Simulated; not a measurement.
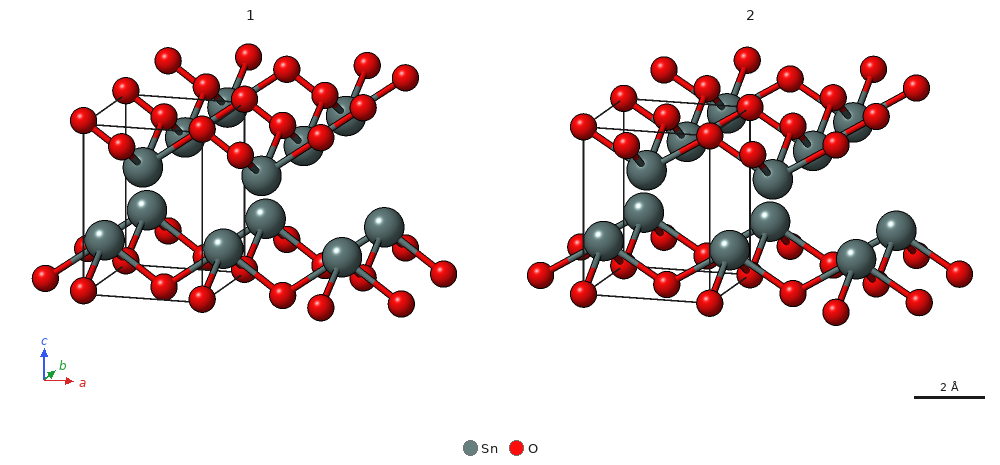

Two geometries of solid SnO (set up in P4/nmm): one is the relaxed structure, the other was perturbed away from it. Style: ball-and-stick. Shown: the cell of the calculation, repeated 2 × 2 × 1 with one cell outlined, slightly off an axis.

Level of theory: DFT r2SCAN, scalar-relativistic, plane waves, PAW. Set-up: plane-wave cutoff 500 eV; k-point mesh 10 × 10 × 8; occupations gaussian; smearing width 0.01 eV; no spin polarisation.

Q: Which one is perturbed?

A: Structure 1 is the perturbed one. Uniaxial strain along a, −6.0 %, is applied. The b and c axes and the atoms are relaxed. Energy change: +4.5 meV per atom. Pressure: 0.0 GPa before, 0.5 GPa after. The principal stresses (compression positive) are 1.4 GPa along a and none across it. Cell: a 3.808 → 3.579 Å (−6.0 %), b 3.808 → 4.003 Å (+5.1 %), c 4.936 → 5.018 Å (+1.7 %). Volume +0.5 %. The largest moves relative to the cell, 0.10 Å, are those of O atoms. Largest moves by element: O 0.10 Å, Sn 0.01 Å. Among the bonded contacts that change: O–Sn 2.223 → 2.185 to 2.260 Å. The space group (tolerance 0.01 Å) goes from P4/nmm (No. 129) to Pmmn (No. 59).

Limits of the set-up: without a dispersion correction the spacing of layers or molecules that only dispersion holds together is unreliable.

Wall-clock times with 4 atoms in the input, where recorded: r2SCAN single point, 21 s on one thread of Intel Xeon Platinum 8375C (Ice Lake); r2SCAN cell relaxation, 5.5 min on one thread of Arm Neoverse V1. This isn't a like-for-like benchmark. The hosts were shared with other jobs. The program was a development build.
